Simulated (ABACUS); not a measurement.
## Energy of NbB₂ along an even scaling of the cell

System: NbB₂ (P6/mmm, 3 atoms in the cell).
Method: Kohn-Sham DFT of a periodic cell, PBEsol, PseudoDojo NC SR 0.4.1 PBEsol standard, no spin polarisation (ABACUS 3.10.1).

The 7 runs differ only in the geometry, by an even scaling of the cell at fixed fractional positions. The structure derives from an entry of the Crystallography Open Database.

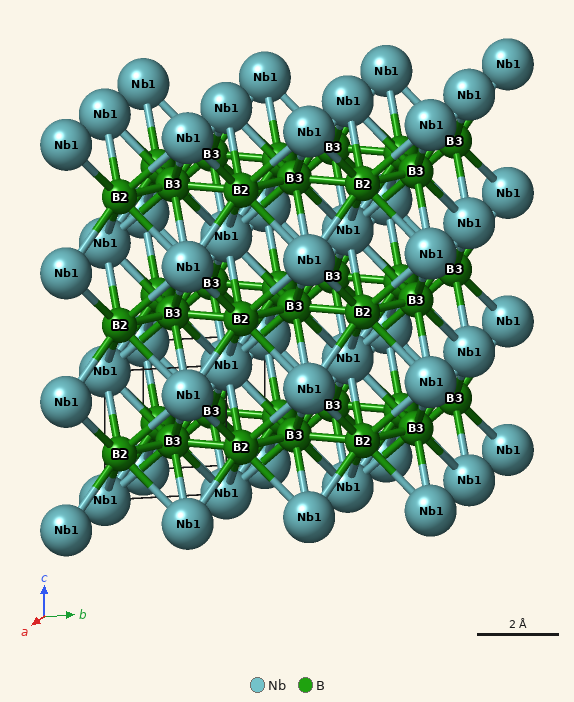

Figure 1. The structure of run 4 (ball-and-stick view of the cell of the calculation, repeated 2 × 3 × 3, seen slightly off an axis; atoms are numbered from 1 in the order of the input). An atom can appear more than once, as a periodic image.

### Input of run 4
```
INPUT_PARAMETERS
suffix              NbB2
calculation         scf
basis_type          pw
pseudo_dir          ./
symmetry            1
dft_functional      pbesol
ecutwfc             82
pseudo_rcut         7
nspin               1
nbands              14
ks_solver           dav
smearing_method     fd
smearing_sigma      0.00367493
scf_thr             1e-08
scf_nmax            100
mixing_type         broyden
mixing_beta         0.7
cal_force           1
cal_stress          1
kpar                4
```

### File STRU of run 4
```
ATOMIC_SPECIES
Nb 92.9064 Nb.upf
B 10.8100 B.upf

LATTICE_CONSTANT
1.8897261246

LATTICE_VECTORS
3.0860000000 0.0000000000 0.0000000000
-1.5430000000 2.6725543961 0.0000000000
0.0000000000 0.0000000000 3.3060000000

ATOMIC_POSITIONS
Direct

Nb
0.0
1
0.0000000000 0.0000000000 0.0000000000 1 1 1

B
0.0
2
0.6666666667 0.3333333333 0.5000000000 1 1 1
0.3333333333 0.6666666667 0.5000000000 1 1 1
```

### File KPT of run 4
```
K_POINTS
0
Gamma
10 10 8 0 0 0
```

Command:
```bash
OMP_NUM_THREADS=1 mpirun -np 4 abacus > log
```

Run 6 differs from it as follows:
```diff
-3.0860000000 0.0000000000 0.0000000000
--1.5430000000 2.6725543961 0.0000000000
-0.0000000000 0.0000000000 3.3060000000
+3.1266099202 0.0000000000 0.0000000000
+-1.5633049601 2.7077236186 0.0000000000
+0.0000000000 0.0000000000 3.3495049890
```

### Results, with one run withheld

```csv
run,volume per atom (Å³),"free energy per atom, from the lowest run given (meV)",pressure (GPa)
1,8.543,38.01,22.34
2,8.725,17.14,14.50
3,8.907,4.73,7.41
4,9.089,0.00,0.99
5,9.271,2.21,−4.84
6,9.452,?,?
7,9.634,24.89,−14.88
```

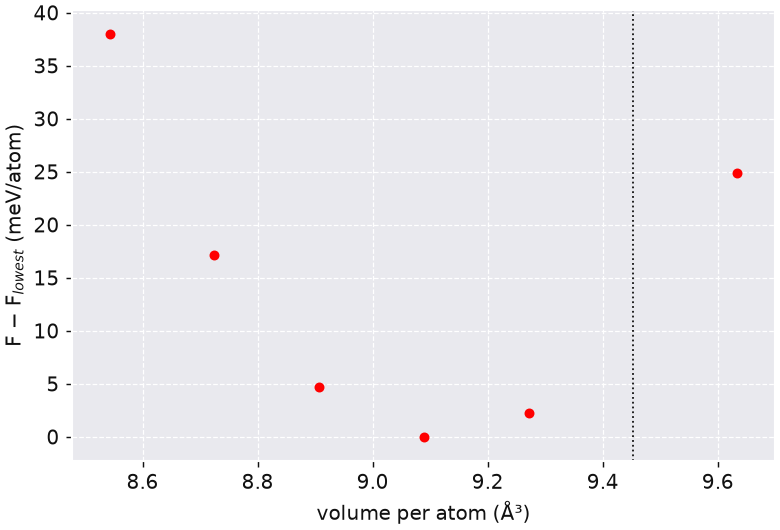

Figure 2. Free energy per atom of the runs given; the dotted line marks run 6.

Estimate the energy of run 6 from the others.

A cubic polynomial in V^(−2/3) (the Birch–Murnaghan form), fitted to the 6 runs given, misses them by under 0.01 meV per atom. With x = V^(−2/3) − 0.23084 Å⁻², it reads F = 1.0133 + 1279 x + 3.674e+05 x² − 85157 x³ (meV per atom). At run 6 it gives 10.67 meV per atom, and the run itself gives 10.70. The slope of the fit gives a pressure −dF/dV of −10.08 GPa there, and the run prints −10.11 GPa. The fit has its minimum at 9.119 Å³ per atom, where V d²F/dV² gives 302 GPa. Cell shape and fractional positions are held, so this is the stiffness under even scaling; the relaxed bulk modulus wasn't computed.

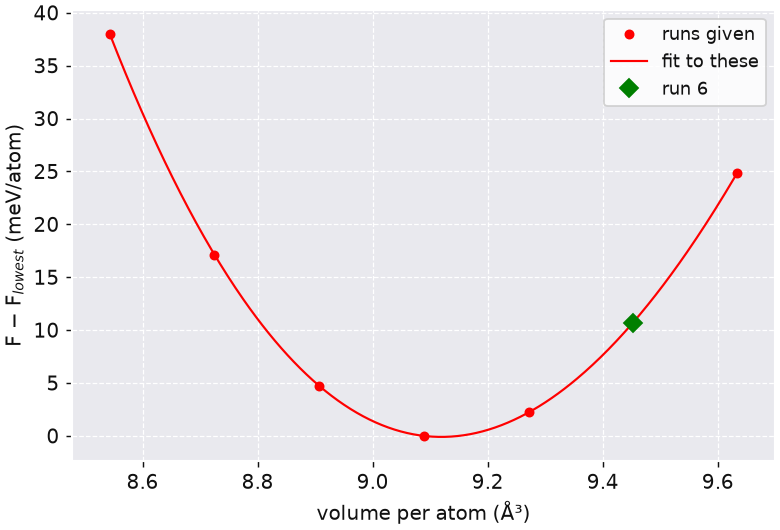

Figure 3. The fit and the withheld run.

### Some lines of the output (run 6)
```
[...]
                             Volume (A^3) = 28.3569
 E_Fermi        1.3785896985         18.7566751040
 E_Fermi        1.2514032491         17.0262146837
 E_Fermi        1.3306802237         18.1048332577
 E_Fermi        1.3226550848         17.9956456413
 E_Fermi        1.3218867693         17.9851921732
 E_Fermi        1.3220517438         17.9874367662
 E_Fermi        1.3219903596         17.9866015917
 E_KS(sigma->0) -136.4211159106      -1856.1045039020
 E_Fermi        1.3220014961         17.9867531118
 final etot is -1856.1096764 eV
 EFERMI = 17.986753112 eV
 TOTAL-PRESSURE: -101.103456 KBAR
 !FINAL_ETOT_IS -1856.1096763512919097 eV
```

Time and hardware: 7 timed runs behind this (PBEsol equation of state; inputs of 3 atoms) needed 5.7 to 7.8 s of wall time each (median 6.3 s), on 4 MPI ranks of Intel Xeon 6975P-C (Granite Rapids). The hosts were shared with other jobs, which can slow a run.
